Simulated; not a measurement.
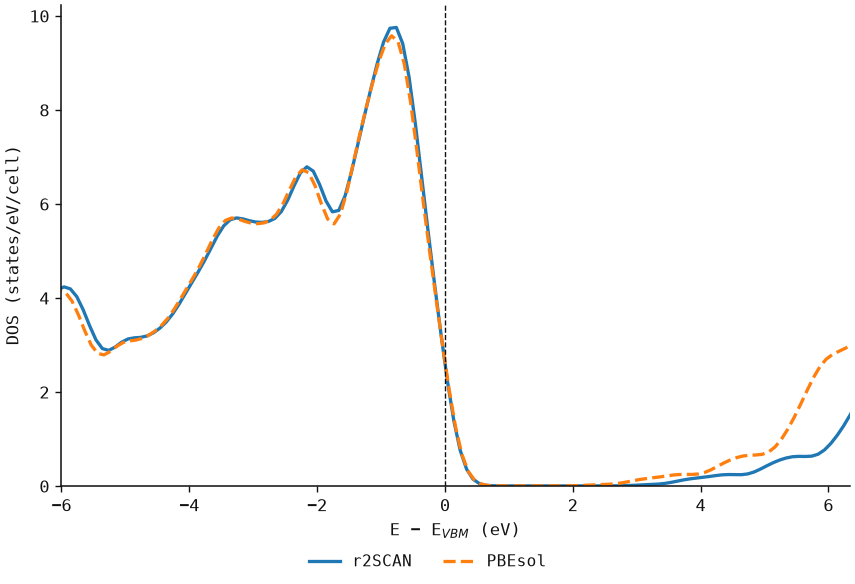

Total densities of states of Ga$_{2}$O$_{3}$, space group C2/m, 10 atoms in the primitive cell (a = 6.29 Å, b = 6.29 Å, c = 5.80 Å, α = 103.41°, β = 103.41°, γ = 27.93°), by two methods on the same cell. The DOS curves are built from the levels of the k mesh with Gaussians 0.55 eV wide, which also blur the band edges; ripples of that width can come from the mesh. Each is counted from its own valence-band top.

What changes from one method to the other?

r2SCAN gives a gap of 3.09 eV and PBEsol gives a gap of 2.34 eV.

Settings. r2SCAN: built-in PAW, no spin polarisation, no spin-orbit coupling, 9×9×5 k mesh, 500 eV cutoff, Fermi-Dirac smearing of 0.05 eV. PBEsol: built-in PAW, no spin polarisation, no spin-orbit coupling, 9×9×5 k mesh, 420 eV cutoff, Fermi-Dirac smearing of 0.05 eV.

Gaps are the smallest over all k points computed. The PAW data sets were made with another functional. LDA, GGA and most meta-GGA functionals understate gaps.

Wall-clock times with 10 atoms in the input: PBEsol band structure, 26 s; r2SCAN band structure, 44 s. They ran on 4 threads of Intel Xeon at 2.7 GHz. The times give a sense of scale, and aren't a controlled comparison. The hosts were shared, and the program was a development build.
